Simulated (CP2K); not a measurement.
# Al2Pt (Fm-3m) in CP2K: reference runs

Reference runs on Al2Pt: the cell as given and a disturbed copy.

All numbers are computed with CP2K 2026.2; they aren't measurements. Logs are shortened: lines on timing, memory, paths and dates and some standing lists are left out, and cuts for length are marked.

### Step 1. The structure

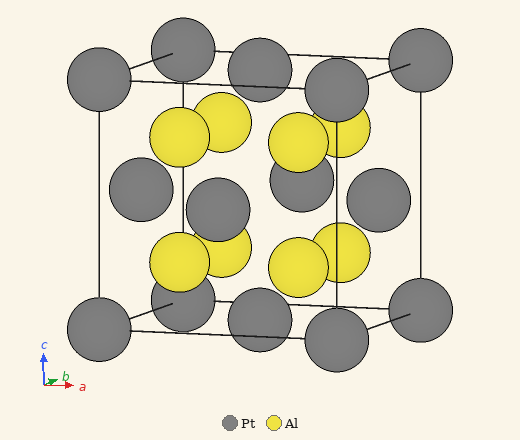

The structure, seen slightly off an axis (platinum grey, aluminium yellow).

### Step 2. Single point, PBE

Contents of al2pt_scf.inp:

```
&GLOBAL
  PROJECT al2pt_scf
  RUN_TYPE ENERGY_FORCE
  PRINT_LEVEL LOW
&END GLOBAL
&FORCE_EVAL
  METHOD QS
  STRESS_TENSOR ANALYTICAL
  &DFT
    BASIS_SET_FILE_NAME BASIS_MOLOPT_UZH
    POTENTIAL_FILE_NAME POTENTIAL_UZH
    &MGRID
      CUTOFF 450
      REL_CUTOFF 60
      NGRIDS 4
    &END MGRID
    &QS
      METHOD GPW
      EPS_DEFAULT 1.0E-10
    &END QS
    &KPOINTS
      SCHEME MONKHORST-PACK 8 8 8
      GAMMA_CENTERED T
      SYMMETRY T
      SYMMETRY_BACKEND SPGLIB
    &END KPOINTS
    &SCF
      SCF_GUESS ATOMIC
      EPS_SCF 1.0E-6
      MAX_SCF 100
      ADDED_MOS 15
      CHOLESKY OFF
      EPS_EIGVAL 1.0E-7
      &DIAGONALIZATION ON
        ALGORITHM STANDARD
      &END DIAGONALIZATION
      &MIXING ON
        METHOD BROYDEN_MIXING
        ALPHA 0.4
        BETA 1.5
        NBUFFER 8
      &END MIXING
      &SMEAR ON
        METHOD FERMI_DIRAC
        ELECTRONIC_TEMPERATURE [K] 580.226
      &END SMEAR
    &END SCF
    &XC
      &XC_FUNCTIONAL PBE
      &END XC_FUNCTIONAL
    &END XC
    &PRINT
      &KPOINTS ON
      &END KPOINTS
      &MULLIKEN ON
      &END MULLIKEN
      &MO ON
        ENERGIES T
        OCCUPATION_NUMBERS T
        &EACH
          QS_SCF 0
        &END EACH
        ADD_LAST NUMERIC
      &END MO
      &LOWDIN ON
      &END LOWDIN
      &HIRSHFELD ON
        SHAPE_FUNCTION DENSITY
      &END HIRSHFELD
    &END PRINT
  &END DFT
  &SUBSYS
    &CELL
      ABC 4.1790010768 4.1790010768 4.1790010768
      ALPHA_BETA_GAMMA 60.0000000003 60.0000000000 60.0000000003
      PERIODIC XYZ
    &END CELL
    &COORD
      SCALED
      Pt  0.0000000000 0.0000000000 0.0000000000
      Al  0.7500000000 0.7500000000 0.7500000000
      Al  0.2500000000 0.2500000000 0.2500000000
    &END COORD
    &KIND Pt
      BASIS_SET TZVP-MOLOPT-PBE-GTH-q18
      POTENTIAL GTH-PBE-q18
    &END KIND
    &KIND Al
      BASIS_SET TZVP-MOLOPT-PBE-GTH-q3
      POTENTIAL GTH-PBE-q3
    &END KIND
    &PRINT
      &ATOMIC_COORDINATES ON
      &END ATOMIC_COORDINATES
      &CELL ON
      &END CELL
    &END PRINT
  &END SUBSYS
  &PRINT
    &FORCES ON
    &END FORCES
    &STRESS_TENSOR ON
    &END STRESS_TENSOR
  &END PRINT
&END FORCE_EVAL
```

Potentials or basis: POTENTIAL_UZH Pt GTH-PBE-q18, Al GTH-PBE-q3; TZVP-MOLOPT-PBE-GTH basis.

Launch:

```console
$ OMP_NUM_THREADS=1 cp2k.psmp -i al2pt_scf.inp -o al2pt_scf.out
```

al2pt_scf.out:

```text

 CP2K| version string:                                       CP2K version 2026.2
 CP2K| Input file name                                             al2pt_scf.inp

 GLOBAL| Force Environment number                                              1
 GLOBAL| Basis set file name                                    BASIS_MOLOPT_UZH
 GLOBAL| Potential file name                                       POTENTIAL_UZH
 GLOBAL| MM Potential file name                                     MM_POTENTIAL
 GLOBAL| Coordinate file name                                      __STD_INPUT__
 GLOBAL| Method name                                                        CP2K
 GLOBAL| Project name                                                  al2pt_scf
 GLOBAL| Run type                                                   ENERGY_FORCE
 GLOBAL| FFT library                                                       FFTW3
[... 6 lines left out ...]
 GLOBAL| Total number of message passing processes                             1
 GLOBAL| Number of threads for this process                                    1
 GLOBAL| CPU model name                                                  UNKNOWN

 CELL| Volume [angstrom^3]:                                            51.606268
 CELL| Vector a [angstrom]:       4.179     0.000     0.000   |a| =     4.179001
 CELL| Vector b [angstrom]:       2.090     3.619     0.000   |b| =     4.179001
 CELL| Vector c [angstrom]:       2.090     1.206     3.412   |c| =     4.179001
 CELL| Angle (b,c), alpha [degree]:                                    60.000000
 CELL| Angle (a,c), beta  [degree]:                                    60.000000
 CELL| Angle (a,b), gamma [degree]:                                    60.000000
 CELL| Numerically orthorhombic:                                              NO
 CELL| Periodicity                                                           XYZ

 CELL_REF| Volume [angstrom^3]:                                        51.606268
 CELL_REF| Vector a [angstrom     4.179     0.000     0.000   |a| =     4.179001
 CELL_REF| Vector b [angstrom     2.090     3.619     0.000   |b| =     4.179001
 CELL_REF| Vector c [angstrom     2.090     1.206     3.412   |c| =     4.179001
 CELL_REF| Angle (b,c), alpha [degree]:                                60.000000
 CELL_REF| Angle (a,c), beta  [degree]:                                60.000000
 CELL_REF| Angle (a,b), gamma [degree]:                                60.000000
 CELL_REF| Numerically orthorhombic:                                          NO
 CELL_REF| Periodicity                                                       XYZ
[... 9 lines left out ...]
 TOTAL NUMBERS AND MAXIMUM NUMBERS

  Total number of            - Atomic kinds:                                   2
                             - Atoms:                                          3
                             - Shell sets:                                     3
                             - Shells:                                        25
                             - Primitive Cartesian functions:                 14
                             - Cartesian basis functions:                     77
                             - Spherical basis functions:                     69

[... 114 lines left out ...]
  Overlap energy of the core charge distribution:               0.00000000005908
  Self energy of the core charge distribution:               -193.99387769643323
  Core Hamiltonian energy:                                     42.94345626248288
  Hartree energy:                                              39.97613053319540
  Exchange-correlation energy:                                -13.37449073396686
  Electronic entropic energy:                                  -0.00046661494851
  Fermi energy:                                                 0.31732040949465

  Total energy:                                              -124.44924824959570
  Total energy (extrapolated to T->0):                       -124.44901494212144

 MO| EIGENVALUES AND OCCUPATION NUMBERS FOR K POINT 1
 MO|
 MO|  Index      Eigenvalue [a.u.]        Eigenvalue [eV]             Occupation
 MO|      1              -3.306780             -89.982055               2.000000
 MO|      2              -1.642230             -44.687340               2.000000
 MO|      3              -1.642173             -44.685796               2.000000
 MO|      4              -1.642173             -44.685791               2.000000
 MO|      5               0.005820               0.158365               2.000000
 MO|      6               0.103963               2.828970               2.000000
[... 451 lines left out ...]
 MO|     26               1.014893              27.616647               0.000000
 MO|     27               1.039036              28.273614               0.000000
 MO| Sum:                                                              24.000009
 MO| E(Fermi):            0.317320 a.u.          8.634727 eV

 [... the levels of further k-points ...]

 !-----------------------------------------------------------------------------!
                     Mulliken Population Analysis

 #  Atom  Element  Kind  Atomic population                           Net charge
       1     Pt       1         18.690546                             -0.690546
       2     Al       2          2.654727                              0.345273
       3     Al       2          2.654727                              0.345273
 # Total charge                             24.000000                 -0.000000

 !-----------------------------------------------------------------------------!

 !-----------------------------------------------------------------------------!
                           Hirshfeld Charges

  #Atom  Element  Kind  Ref Charge     Population                    Net charge
      1       Pt     1      18.000         18.061                        -0.061
      2       Al     2       3.000          2.969                         0.031
      3       Al     2       3.000          2.969                         0.031

  Total Charge                                                           -0.000
 !-----------------------------------------------------------------------------!

 LOWDIN POPULATION ANALYSIS

 #  Atom  Element  Kind  Atomic population                           Net charge
       1     Pt       1         19.333005                             -1.333005
       2     Al       2          2.333497                              0.666503
       3     Al       2          2.333497                              0.666503
 # Total charge                             24.000000                  0.000000

 ENERGY| Total FORCE_EVAL ( QS ) energy [hartree]           -124.449248299202097

 FORCES| Atomic forces [hartree/bohr]
 FORCES|   Atom     x               y               z               |f|
 FORCES|      1 -1.59902920E-11  1.41022649E-11  1.71410318E-09   1.71423577E-09
 FORCES|      2 -8.56934439E-10 -4.34806092E-09 -6.66859999E-09   8.00688430E-09
 FORCES|      3  8.74029460E-10  4.33371281E-09  4.95415065E-09   6.63992491E-09
 FORCES| Sum     1.10472913E-12 -2.45848160E-13 -3.46159774E-13
 FORCES| Total atomic force                                       1.18350934E-12

 STRESS| Analytical stress tensor [bar]
 STRESS|                        x                   y                   z
 STRESS|      x        2.34242479169E+04   4.47359434894E-01   3.06731379501E-01
 STRESS|      y        4.47359434894E-01   2.34235107819E+04  -1.65691139452E-01
 STRESS|      z        3.06731379501E-01  -1.65691139452E-01   2.34234808676E+04
 STRESS| 1/3 Trace                                             2.34237465221E+04
 STRESS| Determinant                                           1.28519515240E+13

 STRESS| Eigenvectors and eigenvalues of the analytical stress tensor [bar]
 STRESS|                        1                   2                   3
 STRESS| Eigenvalues   2.34230841676E+04   2.34236517836E+04   2.34245036152E+04
 STRESS|      x          -0.419495340801      0.083288528577      0.903928470651
 STRESS|      y           0.675438982634     -0.636639754680      0.372118265474
 STRESS|      z           0.606469982592      0.766650405184      0.210811091850
```

Run time: 68 s. Hardware: 1 thread of Arm Neoverse V2, shared host; peak memory 0.36 GiB.

Results:

| Quantity | Value |
| --- | --- |
| Free energy | -3386.4363 eV |
| Pressure | 2.3 GPa |
| Band gap on the k mesh | none (metal or under the smearing width) |
| Mulliken charges | Pt -0.69; Al +0.35 e |
| Hirshfeld charges | Pt -0.06; Al +0.03 e |

Levels at points of the mesh, in eV from the Fermi level:
| k point | band 10 | band 11 | band 12 | band 13 | band 14 | band 15 |
| --- | --- | --- | --- | --- | --- | --- |
| (0.00, 0.00, 0.00) | -3.63 | 2.96 | 3.86 | 3.86 | 3.86 | 5.51 |
| (0.00, 0.00, 0.50) | -3.40 | -3.40 | 1.04 | 1.04 | 3.90 | 5.24 |
| (0.00, 0.50, 0.50) | -3.36 | -3.12 | -1.59 | -1.59 | 3.20 | 3.52 |

Caveat: Mulliken charges move with the basis; the basis of atomic orbitals isn't converged, which shifts pressures, moduli and gaps. Spin-orbit coupling is left out, which matters for the levels of Pt.

[end of part 1 of 2]
